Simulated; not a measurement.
System: Cu₃N, space group Pm-3m (No. 221).

Input file:
```
crystal:
  lattice:
    - [3.807, 0.0, 0.0]
    - [0.0, 3.807, 0.0]
    - [0.0, 0.0, 3.807]
  atoms:
    - { symbol: Cu, position: [0.0, 0.0, 0.5] }
    - { symbol: Cu, position: [0.0, 0.5, 0.0] }
    - { symbol: Cu, position: [0.5, 0.0, 0.0] }
    - { symbol: "N", position: [0.0, 0.0, 0.0] }
hamiltonian:
  xc: pbesol
  pseudopotentials: { kind: paw }
kpoints:
  mp_grid: { grid: [5, 5, 5] }
scf:
  occupations: { method: fixed }
output:
  forces: true
  stress: true
elastic:
  mode: clamped_ion
  stencil: two_point
```

Launched with:
```bash
dft run input.yaml --threads 2 --pin off --max-ram 5632MiB --backend cpu --events-out ev --progress --plain --runs-dir out
```

Method: plane-wave DFT, no spin polarisation; elastic constants in Voigt order on the axes of the given cell. Level: PBEsol.

```json
{"setting": "k mesh", "value": "5×5×5"}
{"setting": "occupations", "value": "fixed"}
{"setting": "potentials", "value": "built-in PAW"}
{"setting": "wave cutoff", "value": "420 eV"}
{"setting": "density cutoff", "value": "1680 eV"}
{"setting": "program settings", "value": "xc grid level 2, xc grid task forces"}
```

Describe the result: the sound velocities against the direction of travel in the xz plane, from the elastic constants and the density.

Along x the longitudinal wave runs at 6.24 km/s and the transverse ones at 1.88 and 1.88 km/s, the same along y and z; along x + y they run at 5.21, 3.91 and 1.88 km/s (density 6.16 g/cm³). Over all directions E runs from 61 to 222 GPa, a ratio of 3.6, a strong anisotropy. E is 222 GPa along x, y and z alike, and 61 GPa along the body diagonal x + y + z. The Hill averages are K = 114 GPa and G = 41 GPa; K/G = 2.79.

Stiffness matrix C (GPa), Voigt order:
```json
{"": "xx", "xx": "239.7", "yy": "51.4", "zz": "51.4", "yz": "0.0", "xz": "0.0", "xy": "0.0"}
{"": "yy", "xx": "51.4", "yy": "239.7", "zz": "51.4", "yz": "0.0", "xz": "0.0", "xy": "0.0"}
{"": "zz", "xx": "51.4", "yy": "51.4", "zz": "239.7", "yz": "0.0", "xz": "0.0", "xy": "0.0"}
{"": "yz", "xx": "0.0", "yy": "0.0", "zz": "0.0", "yz": "21.7", "xz": "0.0", "xy": "0.0"}
{"": "xz", "xx": "0.0", "yy": "0.0", "zz": "0.0", "yz": "0.0", "xz": "21.7", "xy": "0.0"}
{"": "xy", "xx": "0.0", "yy": "0.0", "zz": "0.0", "yz": "0.0", "xz": "0.0", "xy": "21.7"}
```

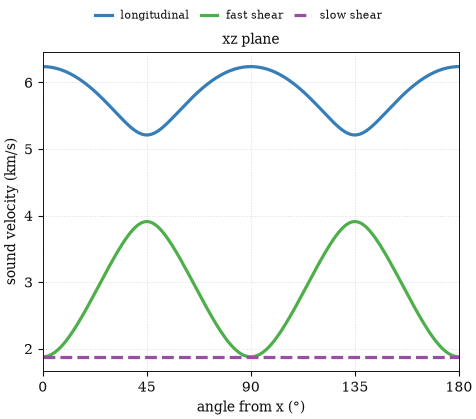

Limits of the calculation: cell stressed by over 3 GPa.

Timing: the PBEsol elastic-constant run behind this (4 atoms in its input) took 14 s of wall time on 2 threads of Intel Xeon at 2.5 GHz (Skylake/Cascade Lake), with a peak memory of 0.4 GiB. The host was shared, and the program was a development build.
